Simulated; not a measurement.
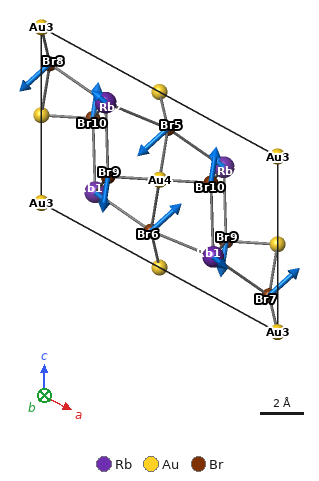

This is a relaxation of crystalline RbAuBr3 (built on the database structure type). The starting structure is drawn; blue arrows show the displacements (the part carried along by the change of the cell is left out), 20 times their true length.

The picture is a ball-and-stick view of the conventional cell (2 times the calculation's cell), seen along the b axis. Lengths and directions refer to the drawn axes.

Theory: DFT, PBEsol, plane waves, PAW.

Input file:
```yaml
crystal:
  lattice:
    - [6.3497828856, -3.7003201194, 0.0]
    - [6.3497828856, 3.7003201194, 0.0]
    - [-3.9752454696, 0.0, 7.2702873022]
  atoms:
    - { symbol: Rb, position: [0.72771301, 0.72771301, 0.22836737] }
    - { symbol: Rb, position: [0.27228699, 0.27228699, 0.77163263] }
    - { symbol: Au, position: [0.0, 0.0, 0.0] }
    - { symbol: Au, position: [0.5, 0.5, 0.5] }
    - { symbol: Br, position: [0.27187536, 0.79967081, 0.81872471] }
    - { symbol: Br, position: [0.20032919, 0.72812464, 0.18127529] }
    - { symbol: Br, position: [0.72812464, 0.20032919, 0.18127529] }
    - { symbol: Br, position: [0.79967081, 0.27187536, 0.81872471] }
    - { symbol: Br, position: [0.28203482, 0.28203482, 0.35803957] }
    - { symbol: Br, position: [0.71796518, 0.71796518, 0.64196043] }
kpoints:
  mp_grid: { grid: [4, 4, 4] }
hamiltonian:
  xc: pbesol
scf:
  occupations: { method: fermi_dirac, width: 0.03 }
relax:
  f_tol: 0.01
  cell: {}
  max_steps: 120
```

Run as
```bash
dft run input.yaml --threads 4 --pin off --max-ram 4608MiB --backend cpu --events-out ev --progress --plain --runs-dir out
```

Q: Atoms of which element are displaced furthest, and by how much?

A: Bromine: up to 0.099 Å, against 0.045 Å for rubidium.

Q: What did the optimiser do to the structure, and how much energy did it gain?

A: The largest moves relative to the cell, 0.099 Å, are those of Br5, Br6, Br7 and Br8. Br7 goes roughly along [1 0 2]. Largest moves by element: Br 0.099 Å, Rb 0.045 Å. Au stays in place. The volume changes by −5.3 %, with a 12.700 → 12.703 Å (0.0 %), b 7.401 → 7.341 Å (−0.8 %), c 8.286 → 7.967 Å (−3.9 %), β 118.7° → 119.4°. Among the contacts that change: Au4–Br5 3.138 → 2.978 Å, Rb1–Br9 3.823 → 3.766 Å, Rb1–Br5 3.652 → 3.617 Å, Rb1–Br6 3.654 → 3.633 Å. Bond angles that change, for instance: Rb2–Br5–Rb2 168.9° → 172.6°, Br5–Au4–Br6 103.0° → 99.6°, Br5–Au4–Br8 77.0° → 80.4°. The space group stays C2/m (No. 12). After 6 accepted moves (7 points after the start) the energy has fallen by 50.9 meV per cell of the calculation. The largest force component goes from 0.18 to 0.0022 eV/Å. Pressure: −0.89 GPa at the start and 0.01 GPa at the end. At 1 point the geometry stayed and the basis and grid were re-selected for the new cell (energy shift of 1.8 meV per cell of the calculation at most each time). The run took 79 s on 4 threads of Intel(R) Xeon(R) Processor @ 2.70GHz, on a shared host, peak memory 1 GiB.
